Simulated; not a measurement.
```xyz
10
Lattice="3.8004 0.0000 0.0000 0.0000 3.8004 0.0000 0.0000 0.0000 11.0141" Properties=species:S:1:pos:R:3 pbc="T T T"
La    0.0000    0.0000    0.0000
La    1.9002    1.9002    5.5071
Co    0.0000    1.9002    2.7535
Co    1.9002    0.0000    8.2606
Co    1.9002    0.0000    2.7535
Co    0.0000    1.9002    8.2606
P     0.0000    0.0000    3.8588
P     1.9002    1.9002    9.3658
P     1.9002    1.9002    1.6483
P     0.0000    0.0000    7.1553
```

Space group I4/mmm; the calculation finds a residual pressure of about −4 GPa at this fixed cell; spin-polarised. Net moment 1.1 μB in the 5-atom cell of the calculation; not all magnetic orders were tried. The cell comes from a database of computed structures, not from a measurement.

Level of theory: DFT PBEsol, scalar-relativistic, plane waves, PAW.

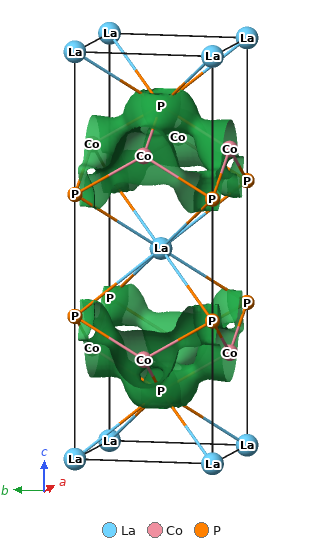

LaCo2P2. Density of the Kohn–Sham states from −4.5 to −2.2 eV about the Fermi level (the middle third of the occupied valence band), scaled to one electron a cell: green surface at 0.02 1/Å³, in the conventional cell seen at an oblique angle.

In a PAW calculation such maps are meaningful between the atoms, not at the nuclei.

Q: Which atoms and orbitals make up these states?

A: Löwdin projections on the PAW files' atomic orbitals give Co 3d (55 %) and P 3p (35 %).
In space (atomic cells sized by Bader volumes) the density divides as Co about 55 %, P about 40 % and La little.
Its net spin polarisation is +6 % (up less down).

Timing: of two timed runs behind this (inputs of 5 atoms), the shorter took 36 s of wall time and the longer 98 s, on 2 threads of Arm Neoverse N1. Launch command: `dft run input.yaml --threads 2 --pin off --max-ram 4096MiB --backend cpu --events-out ev --progress --plain --runs-dir out`. The hosts were shared, so the times are rough. The program was a development build.
